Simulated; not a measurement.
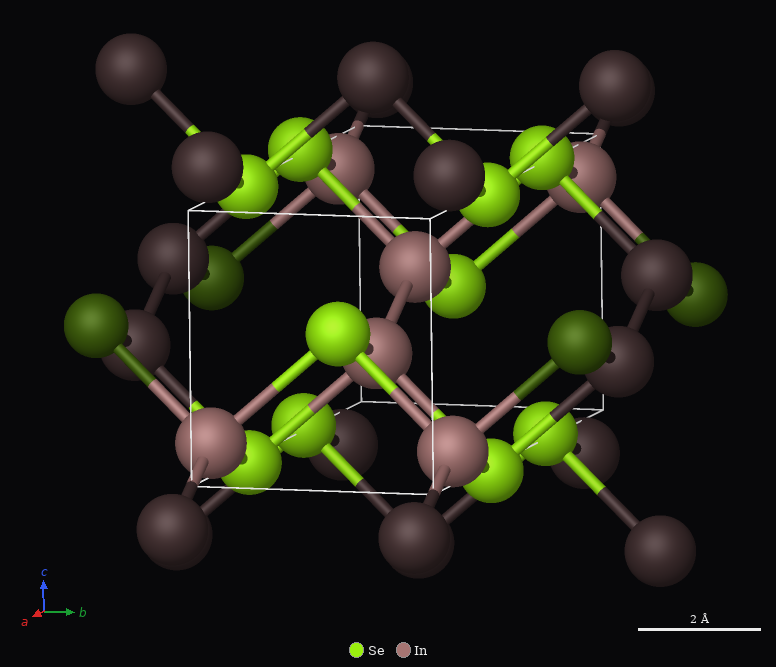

Crystal structure, ball-and-stick style, seen slightly off an axis. The frame is the simulation cell; atoms at its boundary are shown with their periodic copies. Atoms of adjacent cells appear where they bond to atoms in the box, in fainter colours.

```
CELL_PARAMETERS angstrom
11.01953 0.00000 0.00000
0.00000 4.10982 0.00000
0.22519 0.00000 4.60430
ATOMIC_POSITIONS crystal
Se 0.16000 0.50000 0.48200
Se 0.84000 0.50000 0.51800
Se 0.34000 0.00000 0.01800
Se 0.66000 0.00000 0.98200
In 0.38400 0.50000 0.62100
In 0.61600 0.50000 0.37900
In 0.11600 0.00000 0.87900
In 0.88400 0.00000 0.12100
```

The calculation used DFT, PAW plane waves, PBE, with a 420 eV plane-wave basis, Brillouin-zone sampling on a 3×6×6 mesh, Fermi-Dirac smearing of 0.1 eV, no spin polarisation.

State the Bader charges by element.

Answer. In +0.77 e; Se -0.77 e.

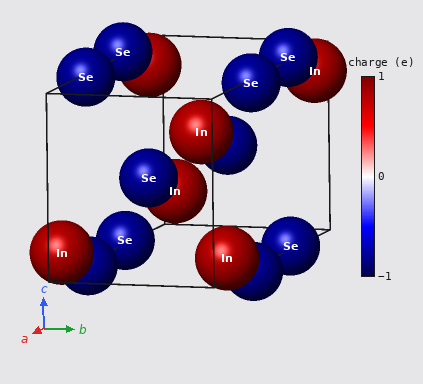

The atoms coloured by those charges.

The geometry is that of a structure as deposited in the Crystallography Open Database, without relaxation. It went into a calculation with the program.

At this level of theory the cell isn't at rest (force components up to 0.8 eV/Å), so its distances can differ from those at equilibrium, the more so the softer the solid.

Run time: the run behind this (8 atoms in its input) needed 87 s (wall time) on one thread (processor not recorded). The program was a development build.
